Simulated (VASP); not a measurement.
# Geometry relaxation, with input and output: TiO2 (part 2 of 4)

Continued. System: TiO2 (C2/m, 12 atoms in the cell). Method: Kohn-Sham DFT of a periodic cell, LDA, VASP PAW LDA potentials, recommended, no spin polarisation (VASP 6.6.1); cutoff 600 eV, 8×8×4 k-mesh, Gaussian smearing of 0.03 eV. The structure derives from a Materials Project entry.

Geometry of the input (Å; fractional positions):
```
6.1536  -1.8835  0.0000
6.1536  1.8835  0.0000
-1.9283  0.0000  6.3290
Ti 0.8047  0.8047  0.7162
Ti 0.0999  0.0999  0.7104
Ti 0.1953  0.1953  0.2838
Ti 0.9001  0.9001  0.2896
O  0.0584  0.0584  0.3700
O  0.6381  0.6381  0.7066
O  0.1328  0.1328  0.0047
O  0.9416  0.9416  0.6300
O  0.7365  0.7365  0.3475
O  0.8672  0.8672  0.9953
O  0.2635  0.2635  0.6525
O  0.3619  0.3619  0.2934
```

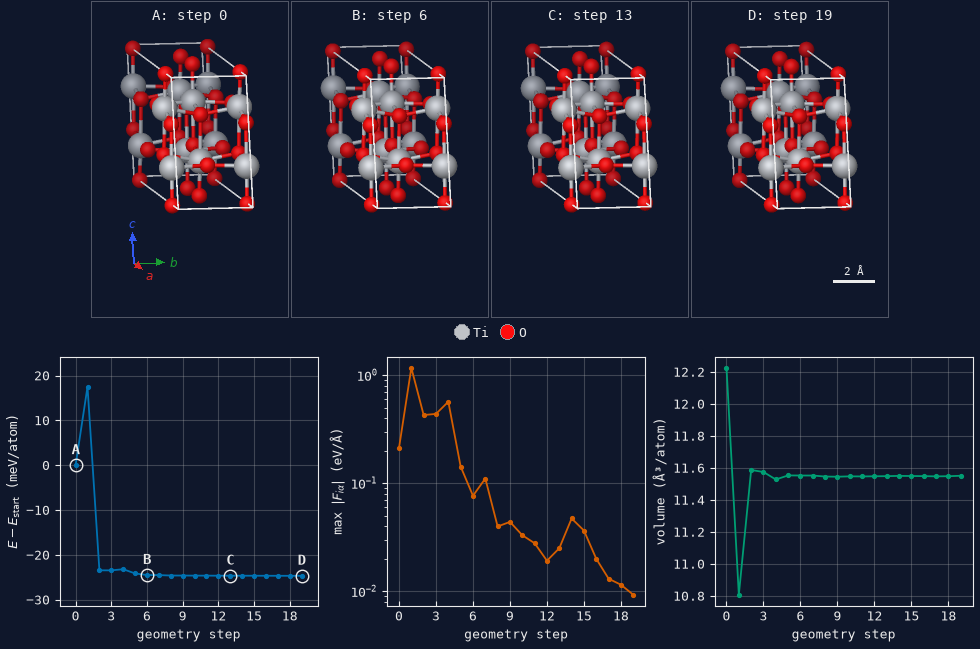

*Frames of the relaxation (ball-and-stick view of the cell 2 times as large as that of the calculation, set on its symmetry axes, seen slightly off an axis) above the curves, on which the letters mark them (steps are counted from 0).*

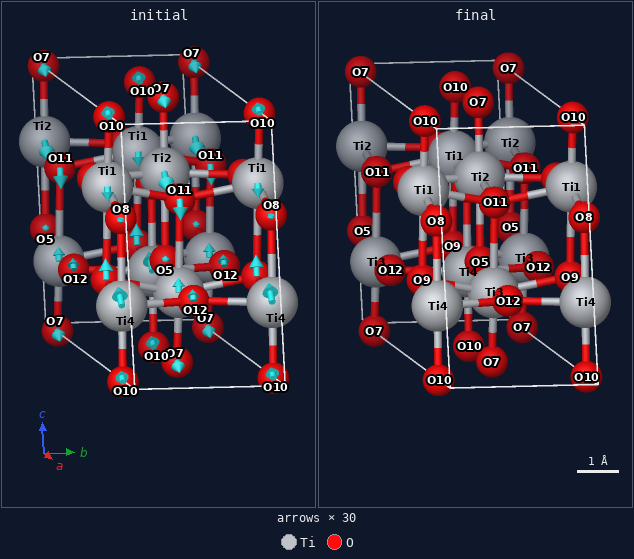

*Before (left) and after (right) the relaxation, at one scale (ball-and-stick view of the cell 2 times as large as that of the calculation, set on its symmetry axes, seen slightly off an axis). The teal arrows give the displacements (without the part carried along by the change of the cell), magnified 30 times.*

The largest moves relative to the cell, 0.022 Å, are those of Ti2 and Ti4. By element the largest moves are Ti 0.022 Å, O 0.018 Å. The drawn cell changes as follows: a 12.307 → 12.084 Å (−1.8 %), b 3.767 → 3.704 Å (−1.7 %), c 6.616 → 6.476 Å (−2.1 %); the volume changes by −5.5 %. Among the contacts that change: Ti1–O9 2.337 → 2.259 Å, Ti2–O5 2.159 → 2.094 Å, Ti2–O11 2.156 → 2.104 Å, Ti1–O8 1.930 → 1.889 Å. The space group stays C2/m (No. 12). After 19 geometry steps the energy has fallen by 24.7 meV per atom. Largest force component: 0.21 eV/Å at the start, 0.0093 eV/Å at the end. (Atoms are counted from 1 in the order of the input.)

### Parts of OUTCAR
```
SYSTEM = TiO2
   PREC = Accurate
   ENCUT = 600
   EDIFF = 1E-6
   ISMEAR = 0
   LREAL = .False.
   LASPH = .True.
   NELM = 80
   ISIF = 3
   GGA = CA
   IBRION = 2
   NSW = 90
   EDIFFG = -0.01

 ion  position               nearest neighbor table
   1  0.805  0.805  0.716-  10 1.78   8 1.93  11 1.96  11 1.96   6 2.03   9 2.34
   2  0.100  0.100  0.710-   8 1.86   7 1.87   6 1.94   6 1.94  11 2.16   5 2.16
   3  0.195  0.195  0.284-   7 1.78   5 1.93   9 1.96   9 1.96  12 2.03  11 2.34
   4  0.900  0.900  0.290-   5 1.86  10 1.87  12 1.94  12 1.94   9 2.16   8 2.16
   5  0.058  0.058  0.370-   4 1.86   3 1.93   2 2.16
   6  0.638  0.638  0.707-   2 1.94   2 1.94   1 2.03
   7  0.133  0.133  0.005-   3 1.78   2 1.87
   8  0.942  0.942  0.630-   2 1.86   1 1.93   4 2.16
   9  0.737  0.737  0.347-   3 1.96   3 1.96   4 2.16   1 2.34
  10  0.867  0.867  0.995-   1 1.78   4 1.87
  11  0.263  0.263  0.653-   1 1.96   1 1.96   2 2.16   3 2.34
  12  0.362  0.362  0.293-   4 1.94   4 1.94   3 2.03

  LATTYP: Found a base centered monoclinic cell.
 ALAT       =    12.3071543862
 B/A-ratio  =     0.3060770087
 C/A-ratio  =     0.5375907333
 COS(beta)  =    -0.2914546970

  Lattice vectors:

 A1 = (   6.1535771931,  -1.8834685000,   0.0000000000)
 A2 = (   6.1535771931,   1.8834685000,   0.0000000000)
 A3 = (  -1.9283261078,   0.0000000000,   6.3289668713)

Analysis of symmetry for initial positions (statically):
=====================================================================
 Subroutine PRICEL returns:
 Original cell was already a primitive cell.

 Routine SETGRP: Setting up the symmetry group for a
 base centered monoclinic supercell.

 Subroutine GETGRP returns: Found  4 space group operations
 (whereof  4 operations were pure point group operations)
 out of a pool of  4 trial point group operations.

The static configuration has the point symmetry C_2h.

Analysis of symmetry for dynamics (positions and initial velocities):
=====================================================================
 Subroutine PRICEL returns:
 Original cell was already a primitive cell.

 Routine SETGRP: Setting up the symmetry group for a
 base centered monoclinic supercell.

 Subroutine GETGRP returns: Found  4 space group operations
 (whereof  4 operations were pure point group operations)
 out of a pool of  4 trial point group operations.

The dynamic configuration has the point symmetry C_2h.

 Subroutine INISYM returns: Found  4 space group operations
 (whereof  4 operations are pure point group operations),
 and found     1 'primitive' translations

----------------------------------------------------------------------------------------

                                     Primitive cell

  volume of cell :     146.7063

  direct lattice vectors                    reciprocal lattice vectors
     6.153577193 -1.883468500  0.000000000     0.081253551 -0.265467673  0.024756544
     6.153577193  1.883468500  0.000000000     0.081253551  0.265467673  0.024756544
    -1.928326108  0.000000000  6.328966871     0.000000000  0.000000000  0.158003671

  length of vectors
     6.435368355  6.435368355  6.616212152     0.278725872  0.278725872  0.158003671

  position of ions in fractional coordinates (direct lattice)
     0.804714000  0.804714000  0.716238000
     0.099929000  0.099929000  0.710398000
     0.195286000  0.195286000  0.283762000
     0.900071000  0.900071000  0.289602000
     0.058352500  0.058352500  0.369979000
     0.638069000  0.638069000  0.706603000
     0.132811500  0.132811500  0.004709000
     0.941647500  0.941647500  0.630021000
     0.736511500  0.736511500  0.347500000
     0.867188500  0.867188500  0.995291000
     0.263488500  0.263488500  0.652500000
     0.361931000  0.361931000  0.293397000

  ion indices of the primitive-cell ions
   primitive index   ion index
                 1           1
                 2           2
                 3           3
                 4           4
                 5           5
                 6           6
                 7           7
                 8           8
                 9           9
                10          10
                11          11
                12          12

----------------------------------------------------------------------------------------

 KPOINTS: Automatic mesh

Automatic generation of k-mesh.
 Grid dimensions read from file:
 generate k-points for:    8    8    4

 Generating k-lattice:

  Cartesian coordinates                     Fractional coordinates (reciprocal lattice)
     0.010156694 -0.033183459  0.003094568     0.125000000  0.000000000  0.000000000
     0.010156694  0.033183459  0.003094568     0.000000000  0.125000000  0.000000000
     0.000000000  0.000000000  0.039500918     0.000000000  0.000000000  0.250000000

  Length of vectors
     0.034840734  0.034840734  0.039500918

  Shift w.r.t. Gamma in fractional coordinates (k-lattice)
     0.000000000  0.000000000  0.000000000

 Subroutine IBZKPT returns following result:
 ===========================================

 Found     78 irreducible k-points:

 Following reciprocal coordinates:
            Coordinates               Weight
  0.000000  0.000000  0.000000      1.000000
  0.125000  0.000000  0.000000      4.000000
  0.250000  0.000000  0.000000      4.000000
  0.375000  0.000000 -0.000000      4.000000
  0.500000  0.000000  0.000000      2.000000
  0.125000  0.125000  0.000000      2.000000
  0.250000  0.125000 -0.000000      4.000000
  0.375000  0.125000  0.000000      4.000000
  0.500000  0.125000  0.000000      4.000000
 -0.375000  0.125000  0.000000      4.000000
 -0.250000  0.125000  0.000000      4.000000
 -0.125000  0.125000  0.000000      2.000000
  0.250000  0.250000  0.000000      2.000000
  0.375000  0.250000  0.000000      4.000000
  0.500000  0.250000 -0.000000      4.000000
 -0.375000  0.250000  0.000000      4.000000
 -0.250000  0.250000  0.000000      2.000000
  0.375000  0.375000 -0.000000      2.000000
  0.500000  0.375000  0.000000      4.000000
 -0.375000  0.375000  0.000000      2.000000
  0.500000  0.500000  0.000000      1.000000
  0.000000  0.000000  0.250000      2.000000
  0.125000  0.000000  0.250000      4.000000
  0.250000  0.000000  0.250000      4.000000
 [... further k-points ...]
   k-points           NKPTS =     78   k-points in BZ     NKDIM =     78   number of bands    NBANDS=     57
   number of dos      NEDOS =    301   number of ions     NIONS =     12
   total plane-waves  NPLWV = 157464
   dimension x,y,z NGX =    54 NGY =   54 NGZ =   54
   dimension x,y,z NGXF=   108 NGYF=  108 NGZF=  108
   ions per type =               4   8
   NGX,Y,Z   is equivalent  to a cutoff of  13.95, 13.95, 13.57 a.u.
   NGXF,Y,Z  is equivalent  to a cutoff of  27.90, 27.90, 27.14 a.u.
 SYSTEM =  TiO2
   PREC   = accura    normal or accurate (medium, high low for compatibility)
   ISTART =      0    job   : 0-new  1-cont  2-samecut
   ICHARG =      2    charge: 1-file 2-atom 10-const
   ISPIN  =      1    spin polarized calculation?
   LNONCOLLINEAR =      F non collinear calculations
   LSORBIT =      F    spin-orbit coupling
   LASPH  =      T    aspherical Exc in radial PAW
   ENCUT  =  600.0 eV  44.10 Ry    6.64 a.u.  12.85 12.85 13.21*2*pi/ulx,y,z
   NELM   =     80;   NELMIN=  2; NELMDL= -5     # of ELM steps
   EDIFF  = 0.1E-05   stopping-criterion for ELM
   LREAL  =      F    real-space projection
   EDIFFG = -.1E-01   stopping-criterion for IOM
   NSW    =     90    number of steps for IOM
   IBRION =      2    ionic relax: 0-MD 1-quasi-New 2-CG
   NFREE  =      1    steps in history (QN), initial steepest desc. (CG)
   ISIF   =      3    stress and relaxation
   ISYM   =      2    0-nonsym 1-usesym 2-fastsym
   POTIM  = 0.5000    time-step for ionic-motion
   TEBEG  =    0.0;   TEEND  =   0.0 temperature during run
   PSTRESS=    0.0 pullay stress
   NELECT =      96.0000    total number of electrons
   NUPDOWN=      -1.0000    fix difference up-down
   EMIN   =  10.00;   EMAX   =-10.00  energy-range for DOS
   EFERMI =   0.00;   METHOD = LEGACY
   ISMEAR =     0;   SIGMA  =   0.03  broadening in eV -4-tet -1-fermi 0-gaus
   EFERMI_NEDOS =   21; number of points for ismear=-14 and -15
   IALGO  =     38    algorithm
   IMIX   =      4    mixing-type and parameters
     AMIX     =   0.40;   BMIX     =  1.00
     AMIX_MAG =   1.60;   BMIX_MAG =  1.00
  volume/ion in A,a.u.               =      12.23        82.50
  Fermi-wavevector in a.u.,A,eV,Ry     =   1.421289  2.685846 27.484606  2.020062
  Thomas-Fermi vector in A             =   2.542114
   LORBIT       =      0    0 simple, 1 ext, 2 COOP (PROOUT), +10 PAW based schemes
   GGA     = CA    functional components
   LHFCALC =     F    Hartree Fock is set to
   AEXX    =    0.0000 exact exchange contribution
   IVDW    =     0    specifies the selected vdW correction
   LEPSILON=     F    determine dielectric tensor
   LRPA    =     F    only Hartree local field effects (RPA)
 conjugate gradient relaxation of ions
 non-spin polarized calculation
 Gauss-broadening in eV      SIGMA  =   0.03
  energy-cutoff  :      600.00
  volume of cell :      146.71
 maximum number of plane-waves:      4925
 NGX is ok and might be reduce to    54
   NGX = 25   NGY = 25   NGZ = 27

--------------------------------------- Ionic step        1  -------------------------------------------

 number of electron      95.9999996 magnetization

 Free energy of the ion-electron system (eV)
  ---------------------------------------------------
  ext. energy  EPLUGINS =         0.00000000
  ---------------------------------------------------
  free energy    TOTEN  =      -117.31430232 eV

  energy without entropy =     -117.31430232  energy(sigma->0) =     -117.31430232

------------------------ aborting loop because EDIFF is reached ----------------------------------------

  FORCE on cell =-STRESS in cart. coord.  units (eV):
  Direction    XX          YY          ZZ          XY          YZ          ZX
  --------------------------------------------------------------------------------------
  -------------------------------------------------------------------------------------
  Total      -10.0618090     -9.8351601    -10.1503040      0.0000000      0.0000000      0.0394330
  in kB     -109.8848498   -107.4096209   -110.8513018      0.0000000      0.0000000      0.4306477
  external PRESSURE =    -109.3819242 kB  Pullay stress =       0.0000000 kB

 VOLUME and BASIS-vectors are now :
 -----------------------------------------------------------------------------
  energy-cutoff  :      600.00
  volume of cell :      146.71
      direct lattice vectors                 reciprocal lattice vectors
     6.153577193 -1.883468500  0.000000000     0.081253551 -0.265467673  0.024756544
     6.153577193  1.883468500  0.000000000     0.081253551  0.265467673  0.024756544
    -1.928326108  0.000000000  6.328966871     0.000000000  0.000000000  0.158003671

 POSITION                                       TOTAL-FORCE (eV/Angst)
 -----------------------------------------------------------------------------------
      8.52260      0.00000      4.53305        -0.017890      0.000000      0.053665
     -0.14004      0.00000      4.49609         0.048605      0.000000      0.013407
      1.85623      0.00000      1.79592         0.017890      0.000000     -0.053665
     10.51887      0.00000      1.83288        -0.048605      0.000000     -0.013407
      0.00471      0.00000      2.34158        -0.027521      0.000000      0.065446
      6.49025      0.00000      4.47207         0.211408      0.000000      0.004950
      1.62545      0.00000      0.02980         0.180321      0.000000      0.020265
     10.37412      0.00000      3.98738         0.027521      0.000000     -0.065446
      8.39427      0.00000      2.19932         0.159236      0.000000      0.022744
      8.75338      0.00000      6.29916        -0.180321      0.000000     -0.020265
      1.98456      0.00000      4.12965        -0.159236      0.000000     -0.022744
      3.88858      0.00000      1.85690        -0.211408      0.000000     -0.004950
 -----------------------------------------------------------------------------------
    total drift:                               -0.000000     -0.000000      0.000000

  FREE ENERGIE OF THE ION-ELECTRON SYSTEM (eV)
  ---------------------------------------------------
  free  energy   TOTEN  =      -117.3143023171 eV

  energy  without entropy=     -117.3143023171  energy(sigma->0) =     -117.31430232

--------------------------------------- Ionic step        2  -------------------------------------------

 number of electron      96.0000005 magnetization

------------------------ aborting loop because EDIFF is reached ----------------------------------------

  FORCE on cell =-STRESS in cart. coord.  units (eV):
  Direction    XX          YY          ZZ          XY          YZ          ZX
  --------------------------------------------------------------------------------------
  -------------------------------------------------------------------------------------
  Total       14.1740586     12.8075768     16.2312793      0.0000000      0.0000000      0.6270364
  in kB      175.1067751    158.2252148    200.5217452      0.0000000      0.0000000      7.7464276
  external PRESSURE =     177.9512450 kB  Pullay stress =       0.0000000 kB

 VOLUME and BASIS-vectors are now :
 -----------------------------------------------------------------------------
  energy-cutoff  :      600.00
  volume of cell :      129.69
      direct lattice vectors                 reciprocal lattice vectors
     5.904660703 -1.808997062  0.000975524     0.084674609 -0.276396248  0.025795753
     5.904660703  1.808997062  0.000975524     0.084674609  0.276396248  0.025795753
    -1.849320617  0.000000000  6.070398397    -0.000027215  0.000000000  0.164725543

 POSITION                                       TOTAL-FORCE (eV/Angst)
```

Time and hardware: the LDA cell relaxation behind this (12 atoms in its input) needed 58 min of wall time on 4 MPI ranks of Intel Xeon Platinum 8559C (Emerald Rapids). Command: `mpirun -np 4 vasp_std > vasp.out`. The host was shared with other jobs.
